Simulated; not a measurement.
**Two runs on NiSi**

System: NiSi (4 atoms in the cell).
Method of run A: DFT PBEsol, scalar-relativistic, plane waves, PAW, no spin polarisation.

The structure derives from an entry of the Crystallography Open Database. Text and figures count atoms from 1; the logs count them from 0 in places.

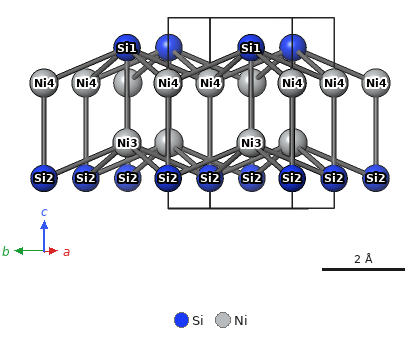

Figure 1. The structure as given in the input (ball-and-stick view of the cell of the calculation, repeated 2 × 2 × 1, seen at an oblique angle; atoms are numbered from 1 in the order of the input). An atom can appear more than once, as a periodic image. Near neighbours in the periodic cell (some may lie outside the picture): Si has 6 Ni at 2.33 to 2.37 Å; Ni has 6 Si at 2.33 to 2.37 Å.

**Input file, run A**
```yaml
crystal:
  lattice:
    - [2.9947885111, 0.0, 0.0]
    - [0.0, 3.2345974111, 0.0]
    - [0.0, 0.0, 4.672469014]
  atoms:
    - { symbol: Si, position: [0.5, 0.5, 0.8426091518] }
    - { symbol: Si, position: [0.0, 0.0, 0.1573908482] }
    - { symbol: Ni, position: [0.5, 0.5, 0.3432947122] }
    - { symbol: Ni, position: [0.0, 0.0, 0.6567052878] }
basis:
  ecutwfc: 420
kpoints:
  mp_grid: { grid: [18, 16, 12] }
hamiltonian:
  xc: pbesol
scf:
  occupations: { method: gaussian, width: 0.1 }
output:
  forces: true
  stress: true
  eigenvalues: true
```

Launched with:
```bash
dft run input.yaml --threads 1 --pin off --max-ram 2560MiB --backend cpu --events-out ev --progress --plain --runs-dir out
```

Hardware: 1 thread of Arm Neoverse V2, 24 GiB of memory available, shared host.

**Output, shortened to warnings, some set-up lines, iterations and results (run A)**
```
Basis set: ecut = 420 eV, 895 PW (Γ), exchange–correlation on 48×48×64 points (8 copies of the dense FFT grid, shifted against one another)
Symmetry: 8 space group operations
k-points: 630 of 3456
Initial density: superposition of atomic densities (neutral atoms: chi_scale 0, normalization atom), corrected by the library's trained network
[...]
SCF iter   1: F=—  HF=-12855.126776 eV  |F-HF|=—  |Δ(HF+E_count)|=         —  Δρ=1.58e-2  dr2=5.82e-2  ethr=1.77e-3  ⟨swp⟩=5.2  Hψ=71331  notcnv=0
SCF iter   2: F=—  HF=-12855.116899 eV  |F-HF|=—  |Δ(HF+E_count)|=   9.88e-3  Δρ=3.68e-3  dr2=4.14e-3  ethr=1.32e-4  ⟨swp⟩=2.9  Hψ=36994  notcnv=0  defer=355
SCF iter   3: F=—  HF=-12855.116057 eV  |F-HF|=—  |Δ(HF+E_count)|=   8.42e-4  Δρ=1.29e-3  dr2=8.87e-4  ethr=9.41e-6  ⟨swp⟩=1.1  Hψ=16814  notcnv=0  defer=356
SCF iter   4: F=—  HF=-12855.115790 eV  |F-HF|=—  |Δ(HF+E_count)|=   2.67e-4  Δρ=3.63e-4  dr2=7.73e-5  ethr=2.02e-6  ⟨swp⟩=2.1  Hψ=23585  notcnv=0  defer=356
SCF iter   5: F=—  HF=-12855.115790 eV  |F-HF|=—  |Δ(HF+E_count)|=   1.81e-7  Δρ=7.71e-5  dr2=5.03e-6  ethr=1.76e-7  ⟨swp⟩=2.5  Hψ=26058  notcnv=0  defer=356
SCF iter   6: F=—  HF=-12855.115790 eV  |F-HF|=—  |Δ(HF+E_count)|=   5.20e-7  Δρ=2.07e-5  dr2=1.71e-7  ethr=1.14e-8  ⟨swp⟩=2.3  Hψ=24767  notcnv=0  defer=356
SCF iter   7: F=-12855.115790 eV  HF=-12855.115790 eV  |F-HF|=5.48e-9  |Δ(HF+E_count)|=   3.85e-9  Δρ=6.66e-6  dr2=1.75e-8  ethr=2.27e-10  ⟨swp⟩=7.0  Hψ=71093  notcnv=0
SCF 1 converged in 7 iterations: F = -12855.115790 eV  dr2 = 1.75e-8
SCF converged after 7 iterations
Free energy (F): -12855.115790 eV
Harris-Foulkes:  -12855.115790 eV  (|F-HF|=5.48e-9)
Internal energy: -12855.110157 eV  (E = F + TS)
E sigma→0 (E₀):  -12855.112973 eV
Entropy (-TS):   -0.005633 eV (-1.408 meV/atom)
Fermi energy:    16.148204 eV
--- Per-component energies (eV) ---
  E_band       = -594.969487
  E_kinetic    = 660.025328
  E_local      = -8871.240789  (includes V_loc(G=0)·N_el)
  E_nonlocal   = 1323.184345
  E_hartree    = 3834.504804
  E_xc         = -284.526792
  E_vxc        = -320.539515  (∫ρ·V_xc dr)
  E_paw        = -4189.354364  (= ΣΔE_a)
  E_vpaw       = -1055.402979  (= ΣTr[D̂ρ^β])
  E_aug_tail   = 0.001041  (compensation charges beyond the density's cutoff)
  E_ewald      = -5328.161429
  E_core_change = 0.457699  (= ΣΔE_core)
  E_smearing   = -0.005633  (= −TS)
  E_closure    = 0.000000  (closes the sum)
  Σ components = -12855.115790   (vs F -12855.115790, Δ=0.00e0)
--- Forces (eV/Å), atoms counted from 1 ---
  atom   1  Si     0.00000000     0.00000000    -0.00052747
  atom   2  Si     0.00000000     0.00000000     0.00052747
  atom   3  Ni     0.00000000     0.00000000     0.00296169
  atom   4  Ni     0.00000000     0.00000000    -0.00296169
  max |Σ_I F_I| component: 4.34e-19 eV/Å
--- Stress (GPa, compression-positive) ---
       -0.209926       0.000000       0.000000
        0.000000       0.332354       0.000000
        0.000000       0.000000      -0.177752
  P = ⅓ Tr σ = -0.0184 GPa (-0.184 kbar)
```

The input of run B differs as follows (lines with − go, lines with + come):
```diff
-  mp_grid: { grid: [18, 16, 12] }
+  mp_grid: { grid: [7, 6, 5] }
+  eigensolver: { kind: davidson }
```

What does this change do to the results?

The free energy of run B is 0.16 meV per atom higher, which measures how much it depends on this numerical setting. The SCF takes 8 iterations against 7. The irreducible k-points go from 630 to 48. On the same kind of shared host run B took about 0.14 times as long.

**Output, shortened to warnings, some set-up lines, iterations and results (run B)**
```
Basis set: ecut = 420 eV, 895 PW (Γ), exchange–correlation on 48×48×64 points (8 copies of the dense FFT grid, shifted against one another)
Symmetry: 8 space group operations
k-points: 48 of 210
Initial density: superposition of atomic densities (neutral atoms: chi_scale 0, normalization atom), corrected by the library's trained network
[...]
SCF iter   1: F=—  HF=-12855.123106 eV  |F-HF|=—  |Δ(HF+E_count)|=         —  Δρ=1.37e-2  dr2=4.28e-2  ethr=1.77e-3  ⟨swp⟩=8.4  Hψ=6180  notcnv=0
SCF iter   2: F=—  HF=-12855.116254 eV  |F-HF|=—  |Δ(HF+E_count)|=   6.85e-3  Δρ=4.53e-3  dr2=5.89e-3  ethr=9.74e-5  ⟨swp⟩=3.4  Hψ=2851  notcnv=0  defer=2
SCF iter   3: F=—  HF=-12855.115262 eV  |F-HF|=—  |Δ(HF+E_count)|=   9.92e-4  Δρ=9.74e-4  dr2=7.18e-4  ethr=1.34e-5  ⟨swp⟩=3.1  Hψ=2675  notcnv=0
SCF iter   4: F=—  HF=-12855.115156 eV  |F-HF|=—  |Δ(HF+E_count)|=   1.06e-4  Δρ=2.68e-4  dr2=6.15e-5  ethr=1.56e-7  ⟨swp⟩=3.7  Hψ=5570  notcnv=0
SCF iter   5: F=—  HF=-12855.115154 eV  |F-HF|=—  |Δ(HF+E_count)|=   2.01e-6  Δρ=3.01e-4  dr2=2.80e-5  ethr=1.40e-7  ⟨swp⟩=3.7  Hψ=3007  notcnv=0
SCF iter   6: F=—  HF=-12855.115150 eV  |F-HF|=—  |Δ(HF+E_count)|=   4.24e-6  Δρ=7.70e-5  dr2=1.37e-6  ethr=6.37e-8  ⟨swp⟩=3.0  Hψ=2765  notcnv=0
SCF iter   7: F=—  HF=-12855.115150 eV  |F-HF|=—  |Δ(HF+E_count)|=   1.08e-7  Δρ=4.12e-5  dr2=4.40e-7  ethr=3.11e-9  ⟨swp⟩=3.4  Hψ=2636  notcnv=0
SCF iter   8: F=-12855.115150 eV  HF=-12855.115150 eV  |F-HF|=4.05e-8  |Δ(HF+E_count)|=   5.04e-8  Δρ=1.16e-5  dr2=3.24e-8  ethr=1.00e-9  ⟨swp⟩=2.6  Hψ=2404  notcnv=0
SCF 1 converged in 8 iterations: F = -12855.115150 eV  dr2 = 3.24e-8
  Residual-converged pass: ⟨swp⟩=3.9  Hψ=3547  notcnv=0  max |occ|·‖R‖ = 6.6e-6 eV (tolerance 6.7e-6 eV)  dr2=3.23e-8  dr2_onsite=1.67e-8  max |Δocc| = 1.1e-9
SCF converged after 8 iterations
Free energy (F): -12855.115150 eV
Harris-Foulkes:  -12855.115150 eV  (|F-HF|=4.05e-8)
Internal energy: -12855.109540 eV  (E = F + TS)
E sigma→0 (E₀):  -12855.112345 eV
Entropy (-TS):   -0.005610 eV (-1.402 meV/atom)
Fermi energy:    16.123833 eV
--- Per-component energies (eV) ---
  E_band       = -594.646696
  E_kinetic    = 660.075006
  E_local      = -8871.793285  (includes V_loc(G=0)·N_el)
  E_nonlocal   = 1323.409426
  E_hartree    = 3834.941217
  E_xc         = -284.514682
  E_vxc        = -320.521957  (∫ρ·V_xc dr)
  E_paw        = -4189.524533  (= ΣΔE_a)
  E_vpaw       = -1055.719622  (= ΣTr[D̂ρ^β])
  E_aug_tail   = 0.001041  (compensation charges beyond the density's cutoff)
  E_ewald      = -5328.161429
  E_core_change = 0.457699  (= ΣΔE_core)
  E_smearing   = -0.005610  (= −TS)
  E_closure    = -0.000000  (closes the sum)
  Σ components = -12855.115150   (vs F -12855.115150, Δ=0.00e0)
--- Forces (eV/Å), atoms counted from 1 ---
  atom   1  Si     0.00000000     0.00000000     0.00084467
  atom   2  Si     0.00000000     0.00000000    -0.00084467
  atom   3  Ni     0.00000000     0.00000000     0.01216873
  atom   4  Ni     0.00000000     0.00000000    -0.01216873
  max |Σ_I F_I| component: 0.00e0 eV/Å
--- Stress (GPa, compression-positive) ---
        0.727704       0.000000       0.000000
        0.000000      -0.414425       0.000000
        0.000000       0.000000      -0.132650
  P = ⅓ Tr σ = 0.0602 GPa (0.602 kbar)
```

**The two runs side by side**

| quantity | run A | run B |
| --- | --- | --- |
| outcome | converged | converged |
| free energy per atom (eV) | −3213.7789 | −3213.7788 |
| energy per atom, smearing taken to zero (eV) | −3213.7782 | −3213.7781 |
| gap on the mesh (eV) | 0.00 | 0.00 |
| pressure (GPa) | −0.02 | 0.06 |
| largest force (eV/Å) | 0.003 | 0.012 |
| SCF iterations | 7 | 8 |
| irreducible k-points | 630 | 48 |
| plane waves at Γ | 895 | 895 |
| wall time (shared host) | 32 s | 4.5 s |

For both runs: The run has no spin polarisation, so a magnetic state may lie lower. For run B: These settings are looser than, or depart from, a standard set-up, so the numbers are not reference values for this system.
